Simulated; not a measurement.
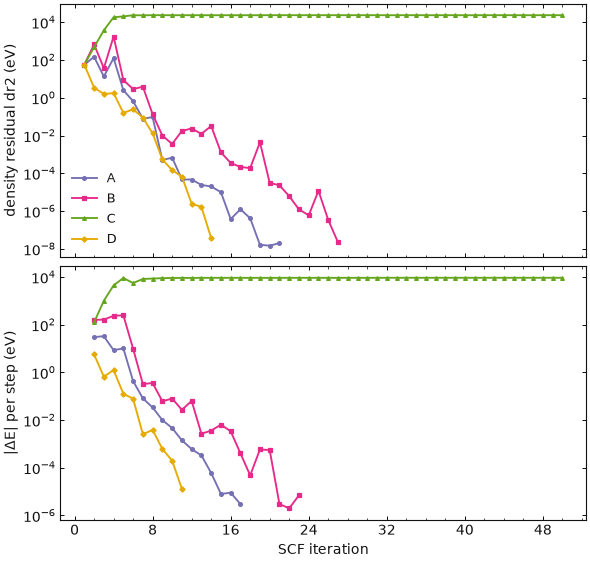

The same cell was run with different SCF settings; each curve is one run.
MnO2 (Pnma, 12 atoms in the cell); the program, DFT, PBE+U, PAW, plane waves, scalar-relativistic; cutoff 420 eV, 2×7×4 k-mesh, Fermi–Dirac smearing of 0.1 eV, collinear spins, U = 3.9 eV on Mn d.

A: Broyden, beta 0.5, history 4, no preconditioner
B: Broyden, beta 1.0, history 4, no preconditioner
C: linear mixing, beta 0.9, no preconditioner
D: default SCF settings

### How did each run end?

Run D converged in 14 iterations. Run A converged in 21 iterations. Run B converged in 27 iterations. Run C stopped unconverged after 50 (the residual grew by about 3 orders of magnitude and ended in a two-step oscillation).

### Which is quickest by iteration count?

Run D (default SCF settings), with 14 against 21 for the next.

The converged runs agree in energy within 1 meV per atom.

Cost: 4 timed runs behind this (inputs of 12 atoms; 1 unconverged or failed) lasted 24 s to 8.7 min of wall time each, on 2 threads of Arm Neoverse V2. The hosts were shared with other jobs. The program was a development build.
